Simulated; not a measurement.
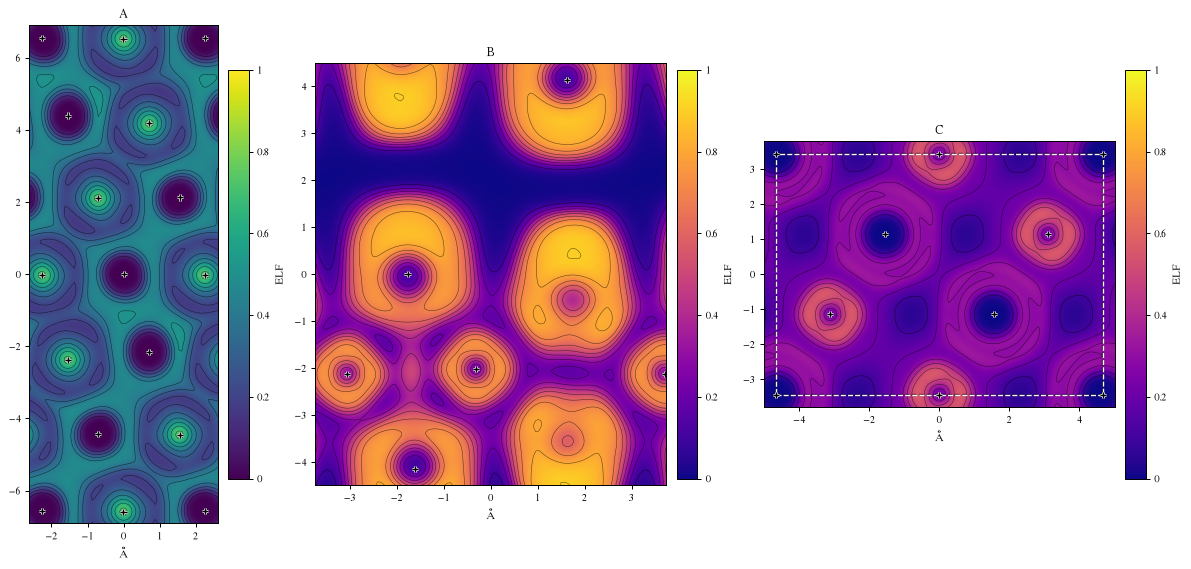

The ELF of 3 systems, each on a plane through atoms (crosses mark nuclei in the plane).

Method: DFT PBE, scalar-relativistic, plane waves, PAW.

System 1: SnPd, the (110) plane of the conventional cell. Space group R-3m; a generated structure, not necessarily the stable one.

```yaml
crystal:
  lattice:
    - [1.98750, 3.44245, 0.00000]
    - [-3.97500, 0.00000, 0.00000]
    - [0.00000, 0.00000, 9.32727]
  atoms:
    - { symbol: Sn, position: [0.00000, 0.00000, 0.00000] }
    - { symbol: Pd, position: [0.33333, 0.66667, 0.16667] }
    - { symbol: Sn, position: [0.66667, 0.33333, 0.33333] }
    - { symbol: Pd, position: [0.00000, 0.00000, 0.50000] }
    - { symbol: Sn, position: [0.33333, 0.66667, 0.66667] }
    - { symbol: Pd, position: [0.66667, 0.33333, 0.83333] }
```

System 2: ReSe2, the (101̄) plane of the conventional cell. Space group P-1; a structure from a database of computed crystals, not necessarily the ambient phase; started from the database_2 prototype, which need not be the ambient phase; computed without spin polarisation.

System 3: BeNi (interface cell), the (100) plane of the calculation cell. Computed pressure about −2 GPa in this cell; computed without spin polarisation.

Which map belongs to which system?

Panel A is system 3, BeNi: the plane holds Be and Ni. Be–Ni (2.23 Å): the ELF is about 0.30 at the midpoint; no localised pair shows between them. Panel B is system 2, ReSe2: the plane holds Re and Se. Re–Re (2.75 Å): the ELF reaches about 0.50 near the midpoint. Panel C is system 1, SnPd: the plane holds Sn and Pd. Sn–Pd (2.77 Å): the ELF is about 0.30 at the midpoint: no localised pair shows between them.

Wall times: PBE cell relaxation (2 runs, 6 to 12 atoms), 4.6 to 5.1 min each on 1 to 8 threads; PBE single point (24 atoms), 5.2 min on 4 threads. They ran on Arm Neoverse V1. Launch command of the longest: `dft run input.yaml --threads 4 --pin off --max-ram 9216MiB --backend cpu --events-out ev --progress --plain --runs-dir out`. The times give a sense of scale, and aren't a controlled comparison. The hosts were shared, and the program was a development build.
